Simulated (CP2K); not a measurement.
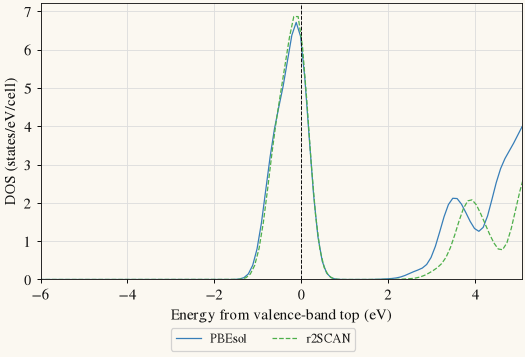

Total densities of states of antifluorite-type K2Te, space group Fm-3m, 3 atoms in the primitive cell (cubic a = 8.152 Å), by two methods on the same cell. The DOS curves are built from the levels of the k mesh with Gaussians 0.55 eV wide, which also blur the band edges; ripples of that width can come from the mesh. Each is counted from its own valence-band top.

### What changes from one method to the other?

PBEsol gives a gap of 2.07 eV and r2SCAN gives a gap of 2.56 eV.

Settings. PBEsol: POTENTIAL_UZH Te GTH-PBE-q6, K GTH-PBE-q9; TZVP-MOLOPT-PBE-GTH basis, no spin polarisation, no spin-orbit coupling, 6×6×6 k mesh, Fermi-Dirac smearing of 0.026 eV (CP2K). r2SCAN: POTENTIAL_UZH Te GTH-SCAN-q6, K GTH-SCAN-q9; TZVP-MOLOPT-SCAN-GTH basis, no spin polarisation, no spin-orbit coupling, 6×6×6 k mesh, Fermi-Dirac smearing of 0.01 eV (CP2K 2026.2).

Gaps are the smallest over all k points computed. The basis of atomic orbitals isn't converged, which shifts gaps and empty levels. Spin-orbit coupling is left out, which matters for Te. LDA, GGA and most meta-GGA functionals understate gaps. PBEsol: the potentials were made for another functional.

Wall times with 3 atoms in the input: PBEsol band structure, 40 s; r2SCAN band structure, 2.2 min. They ran on one thread of Intel Xeon 6975P-C (Granite Rapids). Launch command: `OMP_NUM_THREADS=1 cp2k.psmp -i k2te_bands.inp -o k2te_bands.out`. The times give a sense of scale, and aren't a controlled comparison. The hosts were shared, so the times are rough.
